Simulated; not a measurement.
# Geometry relaxation of CrGa15P16 (charge +1) (part 3 of 3)

Continued. System: CrGa15P16 (defect cell, 32 atoms in the cell, total charge +1). Method: DFT PBE, scalar-relativistic, plane waves, PAW, spin-polarised; cutoff 420 eV, 2×2×2 k-mesh, Gaussian smearing of 0.01 eV, collinear spins. The structure derives from a Materials Project entry. It belongs to a series of runs on one base structure; here: Cr on a Ga site (a), charge +1, atoms relaxed at the host's cell, started again with a moment of 4 μB.

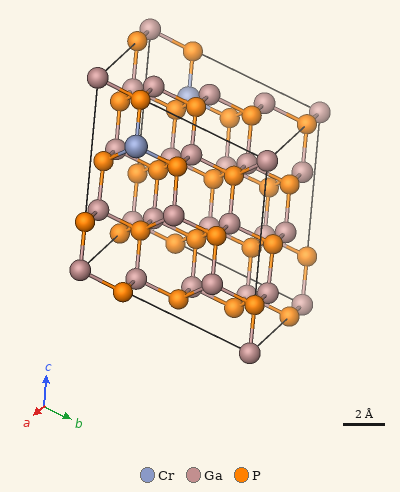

Figure 1. The geometry at step 2 of the log (ball-and-stick view of the cell of the calculation, seen slightly off an axis).

Log, continued
```
  k-point 1 ↓: bands = ["-63.7371", "-35.1330", "-35.1330", "-35.1330", "-7.8226", "-7.8226", "-7.8190", "-7.8113", "-7.8064", "-7.8064", "-7.8052", "-7.8025", "-7.7927", "-7.7922", "-7.7922", "-7.7916", "-7.7756", "-7.7631", "-7.7631", "-7.7401", "-7.7179", "-7.7179", "-7.7101", "-7.7084", "-7.7083", "-7.7083", "-7.7063", "-7.7063", "-7.7055", "-7.7055", "-7.7051", "-7.7030", "-7.7030", "-7.7024", "-7.7016", "-7.6890", "-7.6879", "-7.6864", "-7.6864", "-7.6861",
      "-7.6847", "-7.6847", "-7.6799", "-7.6790", "-7.6790", "-7.6765", "-7.6713", "-7.6690", "-7.6690", "-7.6631", "-7.6588", "-7.6571", "-7.6512", "-7.6512", "-7.6497", "-7.6497", "-7.6467", "-7.6457", "-7.6448", "-7.6434", "-7.6409", "-7.6389", "-7.6389", "-7.6387", "-7.6378", "-7.6378", "-7.6362", "-7.6356", "-7.6356", "-7.6356", "-7.6335", "-7.6335", "-7.6261", "-7.6144", "-7.6135", "-7.6133", "-7.6104", "-7.6084", "-7.6080", "-5.1929",
      "-4.2856", "-4.2856", "-4.2802", "-4.1649", "-3.6383", "-3.6383", "-3.6382", "-3.5127", "-3.3884", "-2.9982", "-2.9982", "-2.9754", "-2.9308", "-2.6629", "-2.6629", "0.2574", "0.3466", "0.6821", "0.6821", "0.6901", "0.7116", "0.7854", "0.7854", "0.8123", "1.0813", "1.7200", "2.4103", "2.4103", "2.4790", "3.0321", "3.0351", "3.1310", "3.1310", "3.3079", "3.6815", "3.8526", "3.8540", "3.8540", "4.3097", "4.3097",
      "4.3816", "4.4560", "4.4649", "4.4649", "4.4682", "4.5567", "4.5567", "4.5616", "4.5972", "4.6709", "4.6714", "4.6714", "5.2644", "5.3617", "5.3889", "5.3889", "5.4192", "5.5999", "5.6092", "5.6092", "5.6662", "6.0228", "6.0228", "7.6425", "7.8209", "7.8217", "8.0430", "8.0430", "8.7300", "9.3690", "9.3690", "9.3761", "9.5137", "9.7090", "9.7310", "9.7310", "9.8167", "9.8538", "9.9214", "10.0677",
      "10.1659", "10.1659", "10.2975", "10.3272", "10.5428", "10.5428", "10.5694", "10.6543", "10.8301", "10.9035", "10.9035", "11.4954", "11.4954", "11.5168", "11.6197", "11.7000", "11.7000", "11.9391"]
--- Relaxed structure (2 steps of the walk, 2 accepted, 0 SCFs on fresh bases) ---
  F+E_penalty+E_count = -72233.14640409 eV   max|allowed force component| = 1.002e-2 eV/Å
  atoms:
    - { symbol: Cr, position: [0.0, 0.24999999999999997, 0.7499999999999999] }
    - { symbol: Ga, position: [0.7478717578, 0.24999999999999997, 0.9978322722999999] }
    - { symbol: Ga, position: [0.49999999999999994, 0.24999999999999997, 0.24999999999999997] }
    - { symbol: Ga, position: [0.24783227229999993, -0.002128242200000019, 0.75] }
    - { symbol: Ga, position: [0.24783227229999996, 0.25, 0.4978717577999999] }
    - { symbol: Ga, position: [0.9999999999999999, 0.9978717577999998, 0.9978322722999999] }
    - { symbol: Ga, position: [0.7521677277, 0.0021677277000000383, 0.2500394855] }
    - { symbol: Ga, position: [0.49999999999999994, 0.7499999999999999, 0.7499999999999999] }
    - { symbol: Ga, position: [0.5000394854999999, 0.002167727700000029, 0.5021677276999998] }
    - { symbol: Ga, position: [0.2521282422, 0.7499605145, 1.0021282422] }
    - { symbol: Ga, position: [0.0, 0.7499999999999999, 0.24999999999999997] }
    - { symbol: Ga, position: [0.7478717577999999, 0.49783227229999993, 0.7499999999999999] }
    - { symbol: Ga, position: [0.7521677277000001, 0.7500394855, 0.5021677276999998] }
    - { symbol: Ga, position: [0.49996051449999995, 0.5021282421999999, 1.0021282422] }
    - { symbol: Ga, position: [0.25212824219999996, 0.5021282421999999, 0.24996051449999998] }
    - { symbol: Ga, position: [0.0, 0.49783227229999993, 0.4978717577999999] }
    - { symbol: P, position: [0.0, 0.49231552359999997, 0.7499999999999999] }
    - { symbol: P, position: [0.7489582957999998, 0.49983220399999995, -0.00016779600000001171] }
    - { symbol: P, position: [0.5008739082, 0.5010417041999999, 0.25087390819999994] }
    - { symbol: P, position: [0.2423155236, 0.24999999999999997, 0.75] }
    - { symbol: P, position: [0.24983220399999997, 0.49983220399999995, 0.49895829579999995] }
    - { symbol: P, position: [0.0, 0.25, -0.007684476399999987] }
    - { symbol: P, position: [0.7501677959999999, 0.24999999999999994, 0.2491260918] }
    - { symbol: P, position: [0.4991260917999999, 0.00016779599999999784, 0.7499999999999999] }
    - { symbol: P, position: [0.49912609179999995, 0.25, 0.5001677959999999] }
    - { symbol: P, position: [0.24983220399999997, -0.001041704200000021, -0.00016779599999999784] }
    - { symbol: P, position: [0.0, 0.00016779599999999784, 0.2491260918] }
    - { symbol: P, position: [0.7501677959999998, 0.7491260917999999, 0.7499999999999999] }
    - { symbol: P, position: [0.7576844763999999, 0.007684476399999987, 0.5076844763999999] }
    - { symbol: P, position: [0.5008739082000001, 0.7508739082, 0.0010417042000000348] }
    - { symbol: P, position: [0.25104170419999994, 0.7508739081999998, 0.2508739081999999] }
    - { symbol: P, position: [0.0, 0.7491260918, 0.5001677959999999] }
--- Löwdin populations: 32 sites ---
  site symbol       q [e]    m [muB]
     0     Cr     13.3581     2.3210
     1     Ga     12.9256     0.0154
     2     Ga     12.9152    -0.0002
     3     Ga     12.9256     0.0154
     4     Ga     12.9256     0.0154
     5     Ga     12.9256     0.0154
     6     Ga     12.9256     0.0154
     7     Ga     12.9152    -0.0002
     8     Ga     12.9256     0.0154
     9     Ga     12.9256     0.0154
    10     Ga     12.9152    -0.0002
    11     Ga     12.9256     0.0154
    12     Ga     12.9256     0.0154
    13     Ga     12.9256     0.0154
    14     Ga     12.9256     0.0154
    15     Ga     12.9256     0.0154
    16      P      5.0638    -0.1174
    17      P      4.9747    -0.0051
    18      P      4.9747    -0.0051
    19      P      5.0638    -0.1174
    20      P      4.9747    -0.0051
    21      P      5.0638    -0.1174
    22      P      4.9747    -0.0051
    23      P      4.9747    -0.0051
    24      P      4.9747    -0.0051
    25      P      4.9747    -0.0051
    26      P      4.9747    -0.0051
    27      P      4.9747    -0.0051
    28      P      5.0638    -0.1174
    29      P      4.9747    -0.0051
    30      P      4.9747    -0.0051
    31      P      4.9747    -0.0051
  spilling = 0.002905 (of n_electrons = 288.000000)
```

File populations.tsv
```
# site	symbol	l	j	q_up	q_dn
# orbitals = lowdin
# n_electrons = 288.000000
# spilling = 0.002905
0	Cr	0_3S	-	0.994452	0.994758
0	Cr	0_4S	-	0.277698	0.250015
0	Cr	1_3P	-	2.991083	2.992390
0	Cr	2_3D	-	3.576352	1.281376
1	Ga	0_4S	-	0.551429	0.545979
1	Ga	1_4P	-	0.926597	0.916481
1	Ga	2_3D	-	4.992473	4.992677
2	Ga	0_4S	-	0.546306	0.545782
2	Ga	1_4P	-	0.918578	0.919243
2	Ga	2_3D	-	4.992630	4.992687
3	Ga	0_4S	-	0.551429	0.545979
3	Ga	1_4P	-	0.926597	0.916481
3	Ga	2_3D	-	4.992473	4.992677
4	Ga	0_4S	-	0.551429	0.545979
4	Ga	1_4P	-	0.926597	0.916481
4	Ga	2_3D	-	4.992473	4.992677
5	Ga	0_4S	-	0.551429	0.545979
5	Ga	1_4P	-	0.926597	0.916481
5	Ga	2_3D	-	4.992473	4.992677
6	Ga	0_4S	-	0.551429	0.545979
6	Ga	1_4P	-	0.926597	0.916481
6	Ga	2_3D	-	4.992473	4.992677
7	Ga	0_4S	-	0.546306	0.545782
7	Ga	1_4P	-	0.918578	0.919243
7	Ga	2_3D	-	4.992630	4.992687
8	Ga	0_4S	-	0.551429	0.545979
8	Ga	1_4P	-	0.926597	0.916481
8	Ga	2_3D	-	4.992473	4.992677
9	Ga	0_4S	-	0.551429	0.545979
9	Ga	1_4P	-	0.926597	0.916481
9	Ga	2_3D	-	4.992473	4.992677
10	Ga	0_4S	-	0.546306	0.545782
10	Ga	1_4P	-	0.918578	0.919243
10	Ga	2_3D	-	4.992630	4.992687
11	Ga	0_4S	-	0.551429	0.545979
11	Ga	1_4P	-	0.926597	0.916481
11	Ga	2_3D	-	4.992473	4.992677
12	Ga	0_4S	-	0.551429	0.545979
12	Ga	1_4P	-	0.926597	0.916481
12	Ga	2_3D	-	4.992473	4.992677
13	Ga	0_4S	-	0.551429	0.545979
13	Ga	1_4P	-	0.926597	0.916481
13	Ga	2_3D	-	4.992473	4.992677
14	Ga	0_4S	-	0.551429	0.545979
14	Ga	1_4P	-	0.926597	0.916481
14	Ga	2_3D	-	4.992473	4.992677
15	Ga	0_4S	-	0.551429	0.545979
15	Ga	1_4P	-	0.926597	0.916481
15	Ga	2_3D	-	4.992473	4.992677
16	P	0_3S	-	0.702545	0.708269
16	P	1_3P	-	1.770646	1.882313
17	P	0_3S	-	0.671411	0.671208
17	P	1_3P	-	1.813420	1.818699
18	P	0_3S	-	0.671411	0.671208
18	P	1_3P	-	1.813420	1.818699
19	P	0_3S	-	0.702545	0.708269
19	P	1_3P	-	1.770646	1.882313
20	P	0_3S	-	0.671411	0.671208
20	P	1_3P	-	1.813420	1.818699
21	P	0_3S	-	0.702545	0.708269
21	P	1_3P	-	1.770646	1.882313
22	P	0_3S	-	0.671411	0.671208
22	P	1_3P	-	1.813420	1.818699
23	P	0_3S	-	0.671411	0.671208
23	P	1_3P	-	1.813420	1.818699
24	P	0_3S	-	0.671411	0.671208
24	P	1_3P	-	1.813420	1.818699
25	P	0_3S	-	0.671411	0.671208
25	P	1_3P	-	1.813420	1.818699
26	P	0_3S	-	0.671411	0.671208
26	P	1_3P	-	1.813420	1.818699
27	P	0_3S	-	0.671411	0.671208
27	P	1_3P	-	1.813420	1.818699
28	P	0_3S	-	0.702545	0.708269
28	P	1_3P	-	1.770646	1.882313
29	P	0_3S	-	0.671411	0.671208
29	P	1_3P	-	1.813420	1.818699
30	P	0_3S	-	0.671411	0.671208
30	P	1_3P	-	1.813420	1.818699
31	P	0_3S	-	0.671411	0.671208
31	P	1_3P	-	1.813420	1.818699
```

Trajectory as extended XYZ (Å, eV, eV/Å), 2 frames, from step=1 to step=2
```
32
Lattice="-5.5051 5.5051 -5.5051 5.5051 -5.5051 -5.5051 -5.5051 -5.5051 5.5051" Properties=species:S:1:pos:R:3:forces:R:3 step=1 energy=-72233.14640
Cr   -2.7526   -5.5051    2.7526    0.0000   0.0000   0.0000
Ga   -8.2340   -2.7523   -0.0002   -0.0029  -0.0030   0.0030
Ga   -2.7526    0.0000   -2.7526    0.0000   0.0000   0.0000
Ga   -5.5049   -2.7528    2.7762   -0.0030   0.0030  -0.0029
Ga   -2.7289   -2.7528    0.0002   -0.0029   0.0030  -0.0030
Ga   -5.5049   -5.4815   -5.5053   -0.0030  -0.0029   0.0030
Ga   -5.5053    2.7523   -2.7762    0.0030   0.0030   0.0029
Ga   -2.7526   -5.5051   -2.7526    0.0000   0.0000   0.0000
Ga   -5.5053   -0.0237   -0.0002    0.0030   0.0029   0.0030
Ga   -2.7762   -8.2575    0.0002    0.0029  -0.0030  -0.0030
Ga    2.7526   -5.5051   -2.7526    0.0000   0.0000   0.0000
Ga   -5.5053   -2.7523   -2.7289    0.0030  -0.0030  -0.0029
Ga   -2.7762   -2.7528   -5.5053    0.0029   0.0030   0.0030
Ga   -5.5049   -5.5288    0.0002   -0.0030   0.0029  -0.0030
Ga    0.0002   -2.7523   -2.7762   -0.0030  -0.0030   0.0029
Ga   -0.0002   -5.4815    0.0002    0.0030  -0.0029  -0.0030
P    -1.4186   -6.8391    1.4186    0.0053  -0.0053  -0.0053
P    -1.3705    1.3724   -6.8757    0.0021  -0.0101   0.0021
P    -1.3802   -1.3820   -4.1346   -0.0101  -0.0021  -0.0021
P    -4.0865   -4.1711    1.4186   -0.0053   0.0053  -0.0053
P    -1.3705   -4.1231   -1.3802    0.0021   0.0021  -0.0101
P     1.4186   -1.3340   -1.4186   -0.0053  -0.0053   0.0053
P    -4.1250    1.3820   -4.1346    0.0101   0.0021  -0.0021
P    -6.8757   -1.3820    1.3802    0.0021  -0.0021   0.0101
P    -4.1250   -1.3820   -1.3705    0.0101  -0.0021   0.0021
P    -1.3802    1.3820   -1.3705   -0.0101   0.0021   0.0021
P    -1.3705   -1.3724    1.3705    0.0021   0.0101  -0.0021
P    -4.1346   -4.1231   -4.1250   -0.0021   0.0021   0.0101
P    -6.9237    1.3340   -1.4186    0.0053   0.0053   0.0053
P     1.3705   -1.3820   -6.8853   -0.0021  -0.0021  -0.0101
P     1.3705   -4.1327   -4.1346   -0.0021  -0.0101  -0.0021
P     1.3705   -6.8775   -1.3705   -0.0021   0.0101   0.0021
32
Lattice="-5.5051 5.5051 -5.5051 5.5051 -5.5051 -5.5051 -5.5051 -5.5051 5.5051" Properties=species:S:1:pos:R:3:forces:R:3 step=2 energy=-72233.14640
Cr   -2.7526   -5.5051    2.7526    0.0000   0.0000   0.0000
Ga   -8.2340   -2.7523   -0.0002   -0.0028  -0.0030   0.0030
Ga   -2.7526    0.0000   -2.7526    0.0000   0.0000   0.0000
Ga   -5.5049   -2.7528    2.7762   -0.0030   0.0030  -0.0028
Ga   -2.7289   -2.7528    0.0002   -0.0028   0.0030  -0.0030
Ga   -5.5049   -5.4815   -5.5053   -0.0030  -0.0028   0.0030
Ga   -5.5053    2.7523   -2.7762    0.0030   0.0030   0.0028
Ga   -2.7526   -5.5051   -2.7526    0.0000   0.0000   0.0000
Ga   -5.5053   -0.0237   -0.0002    0.0030   0.0028   0.0030
Ga   -2.7762   -8.2575    0.0002    0.0028  -0.0030  -0.0030
Ga    2.7526   -5.5051   -2.7526    0.0000   0.0000   0.0000
Ga   -5.5053   -2.7523   -2.7289    0.0030  -0.0030  -0.0028
Ga   -2.7762   -2.7528   -5.5053    0.0028   0.0030   0.0030
Ga   -5.5049   -5.5288    0.0002   -0.0030   0.0028  -0.0030
Ga    0.0002   -2.7523   -2.7762   -0.0030  -0.0030   0.0028
Ga   -0.0002   -5.4815    0.0002    0.0030  -0.0028  -0.0030
P    -1.4186   -6.8391    1.4186    0.0050  -0.0050  -0.0050
P    -1.3705    1.3724   -6.8757    0.0021  -0.0100   0.0021
P    -1.3802   -1.3820   -4.1346   -0.0100  -0.0021  -0.0021
P    -4.0865   -4.1711    1.4186   -0.0050   0.0050  -0.0050
P    -1.3705   -4.1231   -1.3802    0.0021   0.0021  -0.0100
P     1.4186   -1.3340   -1.4186   -0.0050  -0.0050   0.0050
P    -4.1250    1.3820   -4.1346    0.0100   0.0021  -0.0021
P    -6.8757   -1.3820    1.3802    0.0021  -0.0021   0.0100
P    -4.1250   -1.3820   -1.3705    0.0100  -0.0021   0.0021
P    -1.3802    1.3820   -1.3705   -0.0100   0.0021   0.0021
P    -1.3705   -1.3724    1.3705    0.0021   0.0100  -0.0021
P    -4.1346   -4.1231   -4.1250   -0.0021   0.0021   0.0100
P    -6.9237    1.3340   -1.4186    0.0050   0.0050   0.0050
P     1.3705   -1.3820   -6.8853   -0.0021  -0.0021  -0.0100
P     1.3705   -4.1327   -4.1346   -0.0021  -0.0100  -0.0021
P     1.3705   -6.8775   -1.3705   -0.0021   0.0100   0.0021
```

Key numbers

```csv
quantity,value
outcome,converged
electrons treated,288
free energy,−72233.1464 eV
Fermi energy,6.724 eV
gap on the k-point mesh,0.84 eV
net moment of the cell,2.00 μB
integrated absolute moment,2.82 μB
final volume,667.36 Å³
largest force (length of the vector) at the end,0.010 eV/Å
hardware,"4 threads of Intel Xeon (Sapphire Rapids), 32 GiB of memory available, shared host"
wall time,48 s (CPU time 2.8 min)
peak memory,2.5 GiB
```

Remarks

The cell is charged and computed with a neutralising background, so its energy and pressure depend on the cell and aren't those of a real crystal.
